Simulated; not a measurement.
## A series of single points on MoSe2

System: MoSe2 (R3m, 3 atoms in the cell).
Method: DFT PBE+D3(BJ), scalar-relativistic, plane waves, PAW, PAW set soft_1, no spin polarisation.

The 6 runs differ only in the geometry, by a strain of the cell at fixed fractional positions. Against run 3, the strain is εzz = η. The structure derives from an entry of the Crystallography Open Database.

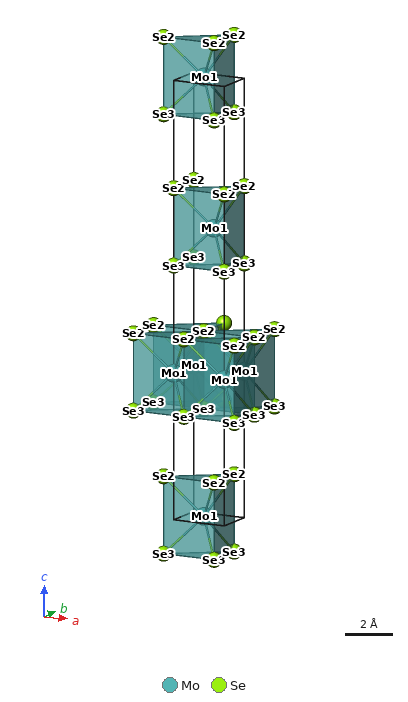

Figure 1. The structure of run 3 (polyhedral view of the cell 3 times as large as that of the calculation, set on its symmetry axes, seen slightly off an axis; polyhedra are completed across the faces of the cell; atoms are numbered from 1 in the order of the input).

### Input of run 3
```yaml
crystal:
  lattice:
    - [1.5591, 0.9001468047, 6.3301341067]
    - [-1.5591, 0.9001468047, 6.3301341067]
    - [0.0, -1.8002936094, 6.3301341067]
  atoms:
    - { symbol: Mo, position: [0.6668514885, 0.6668514885, 0.6668514885] }
    - { symbol: Se, position: [0.2454751584, 0.2454751584, 0.2454751584] }
    - { symbol: Se, position: [0.4214400198, 0.4214400198, 0.4214400198] }
basis:
  ecutwfc: 420
kpoints:
  mp_grid: { grid: [9, 9, 9] }
hamiltonian:
  xc: pbe
  pseudopotentials: { kind: paw, paw: { folder: soft_1 } }
  dispersion: d3bj
scf:
  occupations: { method: gaussian, width: 0.05 }
output:
  forces: true
  stress: true
  eigenvalues: true
```

Command:
```bash
dft run input.yaml --threads 1 --pin off --max-ram 2048MiB --backend cpu --events-out ev --progress --plain --runs-dir out
```

Run 2 differs from it as follows:
```diff
-    - [1.5591, 0.9001468047, 6.3301341067]
-    - [-1.5591, 0.9001468047, 6.3301341067]
-    - [0.0, -1.8002936094, 6.3301341067]
+    - [1.5591, 0.9001468047, 6.0263]
+    - [-1.5591, 0.9001468047, 6.0263]
+    - [0.0, -1.8002936094, 6.0263]
```

### Results, with one run withheld

```csv
run,strain parameter η (%),"free energy per atom, from the lowest run given (meV)",pressure (GPa),gap on the mesh (eV)
1,−9.6001,362.26,43.79,0.25
2,−4.7998,?,?,?
3,0.0000,22.15,16.09,0.99
4,4.7998,0.00,6.81,1.01
5,9.6001,50.18,−0.21,0.69
6,14.3999,156.54,−5.43,0.38
```

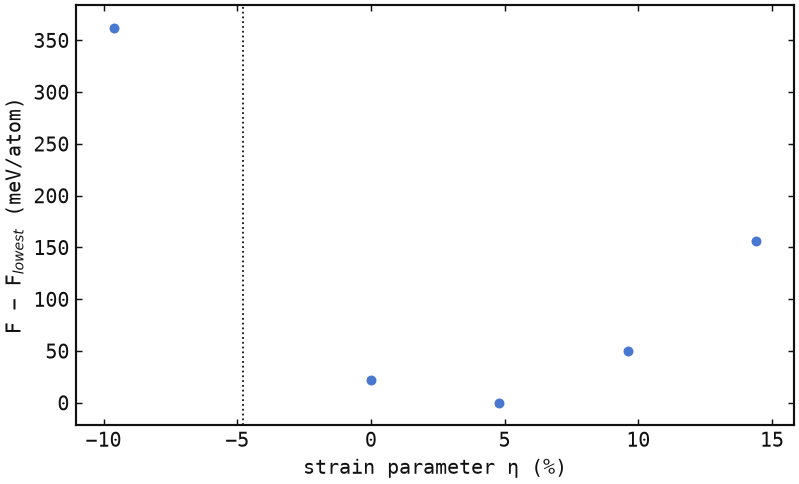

Figure 2. Free energy per atom of the runs given; the dotted line marks run 2.

What should run 2 give?

A cubic polynomial in the coordinate, fitted to the 5 runs given, misses them by at most 0.38 meV per atom. With x = η − 3.8399, it reads F = −2.3144 + 0.42668 x + 1.6767 x² − 0.027771 x³ (meV per atom). At run 2 it gives 137.07 meV per atom, and the run itself gives 135.48. The fit has its minimum at η = 3.7131 %. So low a polynomial doesn't follow these energies more closely. The gap on the mesh lies between 0.25 eV (run 1) and 1.01 eV (run 4); run 2 has 0.66 eV. These are gaps of this functional on this mesh, which can miss the band edges; they aren't the measured gap.

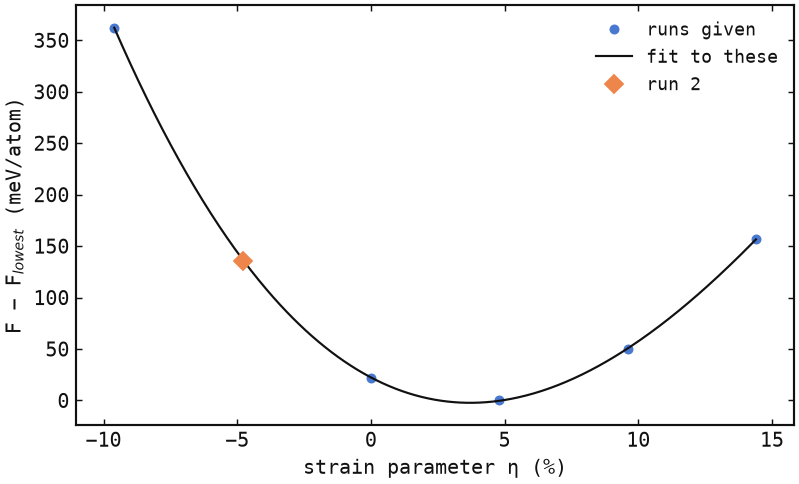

Figure 3. The fit and the withheld run.

### Output, shortened to warnings, some set-up lines, iterations and results (run 2)
```
Basis set: ecut = 420 eV, 981 PW (Γ), FFT grids on a1−a3, a2−a3, a3, exchange–correlation on 48×48×90 points (8 copies of the dense FFT grid, shifted against one another)
Symmetry: 6 space group operations
k-points: 85 of 729 (time reversal used)
Initial density: superposition of atomic densities (chi_scale 0.1, normalization cell, long waves kept (reshape's long-wave potential 0.06 eV rms))
[...]
SCF iter   1: F=—  HF=-15897.861260 eV  |F-HF|=—  |Δ(HF+E_count)|=         —  Δρ=4.78e-2  dr2=3.86e0  ethr=3.10e-3  ⟨swp⟩=6.0  Hψ=9841  notcnv=0
SCF iter   2: F=—  HF=-15897.062237 eV  |F-HF|=—  |Δ(HF+E_count)|=   7.99e-1  Δρ=2.18e-2  dr2=2.07e-1  ethr=3.10e-3  ⟨swp⟩=3.9  Hψ=5404  notcnv=0  defer=83
SCF iter   3: F=—  HF=-15897.006794 eV  |F-HF|=—  |Δ(HF+E_count)|=   5.54e-2  Δρ=9.62e-3  dr2=2.72e-2  ethr=4.49e-4  ⟨swp⟩=2.2  Hψ=3430  notcnv=0  defer=83
SCF iter   4: F=—  HF=-15897.003553 eV  |F-HF|=—  |Δ(HF+E_count)|=   3.24e-3  Δρ=2.55e-3  dr2=1.50e-3  ethr=5.91e-5  ⟨swp⟩=2.7  Hψ=3470  notcnv=0  defer=83
SCF iter   5: F=—  HF=-15897.003638 eV  |F-HF|=—  |Δ(HF+E_count)|=   8.48e-5  Δρ=4.64e-4  dr2=8.04e-5  ethr=3.25e-6  ⟨swp⟩=2.1  Hψ=4227  notcnv=0  defer=83
SCF iter   6: F=—  HF=-15897.003610 eV  |F-HF|=—  |Δ(HF+E_count)|=   2.80e-5  Δρ=7.83e-5  dr2=1.93e-6  ethr=1.75e-7  ⟨swp⟩=2.0  Hψ=4286  notcnv=0  defer=83
SCF iter   7: F=-15897.003610 eV  HF=-15897.003610 eV  |F-HF|=1.20e-8  |Δ(HF+E_count)|=   1.13e-7  Δρ=1.28e-5  dr2=3.64e-8  ethr=2.17e-10  ⟨swp⟩=10.0  Hψ=13371  notcnv=0
SCF 1 converged in 7 iterations: F = -15897.003610 eV  dr2 = 3.64e-8
SCF converged after 7 iterations
Free energy (F): -15897.003610 eV
Harris-Foulkes:  -15897.003610 eV  (|F-HF|=1.20e-8)
Internal energy: -15897.003610 eV  (E = F + TS)
E sigma→0 (E₀):  -15897.003610 eV
Fermi energy:    15.998090 eV
--- Per-component energies (eV) ---
  E_band       = -689.918543
  E_kinetic    = 659.735716
  E_local      = -5733.176324  (includes V_loc(G=0)·N_el)
  E_nonlocal   = -560.170573
  E_hartree    = 2943.867544
  E_xc         = -353.054125
  E_vxc        = -409.411394  (∫ρ·V_xc dr)
  E_paw        = -7471.620174  (= ΣΔE_a)
  E_vpaw       = -534.626685  (= ΣTr[D̂ρ^β])
  E_aug_tail   = -0.000687  (compensation charges beyond the density's cutoff)
  E_ewald      = -5380.901639
  E_disp       = -1.683347  (pairwise vdW)
  E_smearing   = -0.000000  (= −TS)
  E_closure    = 0.000000  (closes the sum)
  Σ components = -15897.003610   (vs F -15897.003610, Δ=0.00e0)
--- Forces (eV/Å), atoms counted from 1 ---
  atom   1  Mo    -0.00000000    -0.00000000     0.00631219
  atom   2  Se     0.00000000     0.00000000    -2.75799666
  atom   3  Se     0.00000000     0.00000000     2.75172434
  max |Σ_I F_I| component: 3.99e-5 eV/Å
--- Stress (GPa, compression-positive) ---
       26.665378       0.000000       0.000000
        0.000000      26.665378      -0.000000
        0.000000       0.000000      31.185821
  P = ⅓ Tr σ = 28.1722 GPa (281.722 kbar)
```

Cost: 6 timed runs behind this (PBE+D3(BJ) single point; inputs of 3 atoms) needed 19 to 27 s of wall time each (median 24 s), on one thread of Arm Neoverse N1. The hosts were shared, so the times are rough. The program was a development build.
